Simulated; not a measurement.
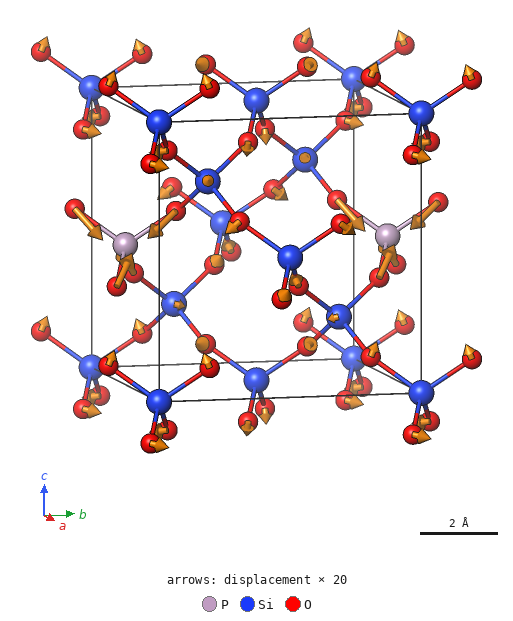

This is a relaxation of a defect cell of composition Si$_{7}$PO$_{16}$. The starting structure is drawn; orange arrows show the displacements, 20 times their true length.

Style: ball-and-stick. Shown: the cell of the calculation, slightly off an axis.

These are results of an electronic-structure code, DFT PBEsol, scalar-relativistic, plane waves, PAW, not measurements. Settings: plane-wave cutoff 420 eV; k-point mesh 2 × 2 × 2; occupations gaussian; smearing width 0.02 eV; mesh shifted by (0.5, 0.5, 0.5); collinear spin; atoms relaxed in a fixed cell; force threshold 0.03 eV/Å; at most 40 steps.

### Atoms of which element are displaced furthest, and by how much?

Oxygen: up to 0.058 Å, against 0.016 Å for silicon.

### What did the optimiser do to the structure, and how much energy did it gain?

After 5 accepted moves (7 points after the start) the energy has fallen by 0.193 eV per cell of the calculation. The largest force component goes from 1.1 to 0.028 eV/Å. The line search rejected the trial step at point 4 of the run, counted from 0. 1 step only repeated the SCF at the same geometry. The largest moves, 0.058 Å, are those of O atoms. Largest moves by element: O 0.058 Å, Si 0.016 Å. P stays in place. The cell doesn't change. Among the contacts that change: O–Si 1.619 → 1.687 Å, O–P 1.619 → 1.564 Å, O–Si 1.619 → 1.628 Å. Among the angles between lasting bonds that change: Si–O–Si 145.5° → 143.3°.

Limits of the set-up: the periodic images lie only 7.0 Å apart, so the values are limited by the cell's size.

Time and hardware: the PBEsol relaxation behind this (24 atoms in its input) took 14 s of wall time on 8 threads of Arm Neoverse V2, with a peak memory of 0.68 GiB. The command was `dft run input.yaml --threads 8 --pin off --max-ram 16384MiB --backend cpu --events-out ev --progress --plain --runs-dir out`. The host was shared, and the program was a development build.
